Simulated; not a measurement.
## Electronic structure of LaCN2F in real space

```
CELL_PARAMETERS angstrom
3.83444 0.00000 0.00000
0.00000 8.68597 0.00000
0.00000 0.00000 7.76514
ATOMIC_POSITIONS crystal
C 0.00000 0.50000 0.00000
C 0.50000 0.00000 0.00000
C 0.00000 0.50000 0.50000
C 0.50000 0.00000 0.50000
F 0.00000 0.91862 0.25000
F 0.50000 0.41862 0.25000
F 0.00000 0.08138 0.75000
F 0.50000 0.58138 0.75000
La 0.00000 0.77600 0.75000
La 0.50000 0.27600 0.75000
La 0.00000 0.22400 0.25000
La 0.50000 0.72400 0.25000
N 0.00000 0.36684 0.55289
N 0.50000 0.86684 0.55289
N 0.00000 0.63316 0.05289
N 0.50000 0.13316 0.05289
N 0.00000 0.36684 0.94711
N 0.50000 0.86684 0.94711
N 0.00000 0.63316 0.44711
N 0.50000 0.13316 0.44711
```

Space group Cmcm; a cell that goes back to a database of computed crystals (as listed there, or changed since), not necessarily the ambient phase.

The calculation used DFT PBEsol, scalar-relativistic, plane waves, PAW.

Core electrons are frozen (PAW), and the valence fields are smoothed inside the atomic spheres.

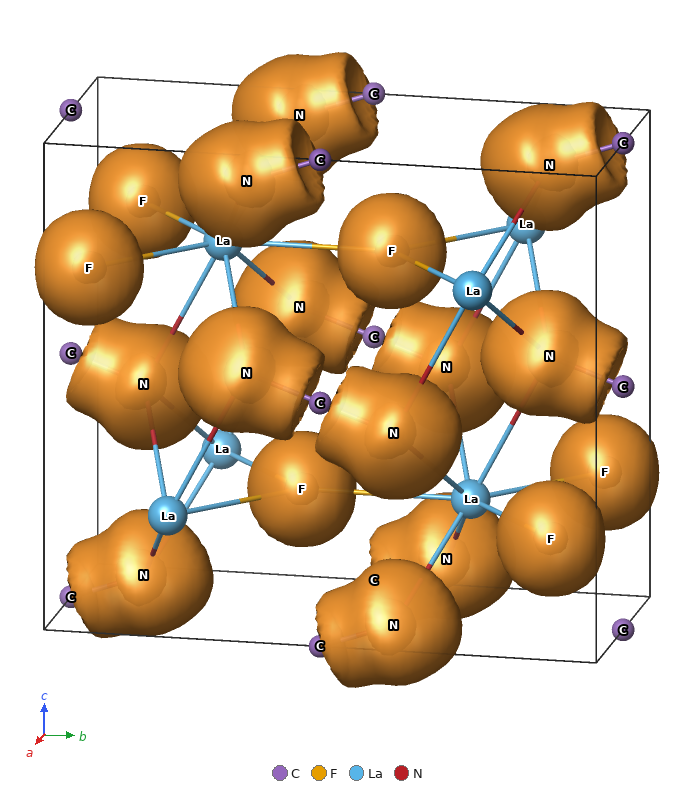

Figure 1. Isosurface of the electron localisation function at 0.65 (orange), seen slightly off an axis. Only the valence region is drawn (cores and ρ < 0.01 e/Å³ removed). Sticks mark near contacts.

> Describe the localisation domains.

The surface consists of eight regions on N in which the atom's valence shell and bonds are merged and four regions wrapped around F (the valence shell of each), counted in one cell of 20 atoms. Any copies at cell faces, edges or corners count once. Along the contacts the grid gives the following. C–N (1.23 Å): the ELF peaks at about 0.85 between the atoms (inside overlapping PAW spheres, so only a guide) (a multiple bond). La–F (2.56 Å): the ELF is about 0.20 at the midpoint (an ionic contact with no shared pair).

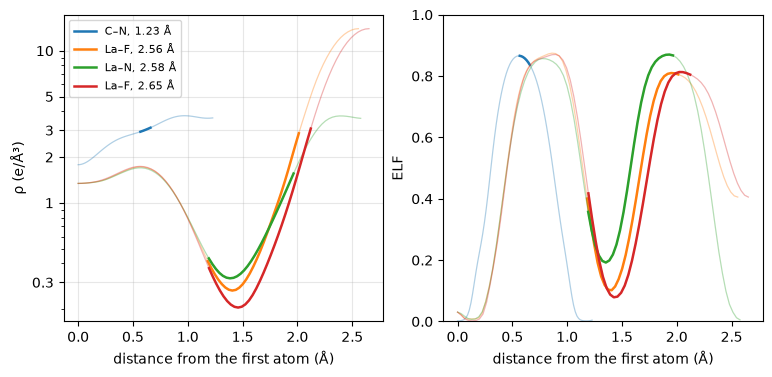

Figure 2. Valence pseudo-density and electron localisation function along straight lines between neighbouring atoms. Thin, pale parts lie inside the atomic spheres.

> What kind of bonding do the profiles show?

C–N (1.23 Å): ρ is about 3 e/Å³ halfway; the ELF peaks at about 0.85 between the atoms (inside overlapping PAW spheres, so only a guide): a short, multiple covalent bond.
La–F (2.56 Å): ρ at the midpoint is about 0.31 e/Å³, with its minimum of 0.27 e/Å³ about 1.4 Å from La; the ELF is about 0.20 at the midpoint (a closed-shell, largely ionic contact).
La–N (2.58 Å): ρ at the midpoint is about 0.35 e/Å³; the ELF is about 0.20 at the midpoint; an ionic contact with no shared pair.
La–F (2.65 Å): ρ is about 0.24 e/Å³ halfway, with its minimum of 0.2 e/Å³ about 1.5 Å from La; the ELF is about 0.15 at the midpoint: a largely ionic contact.

> Does the calculation make it a metal, or give it a gap?

It is gapped, with a Kohn–Sham gap of 2.6 eV at the computed k-points, an upper bound to the gap of this method.

Time and hardware: the PBEsol cell relaxation behind this (10 atoms in its input) took 26 s (wall time) on 8 threads of Arm Neoverse V1, with a peak memory of 0.78 GiB. Command: `dft run input.yaml --threads 8 --pin off --max-ram 14336MiB --backend cpu --events-out ev --progress --plain --runs-dir out`. The host was shared with other jobs. The program was a development build.
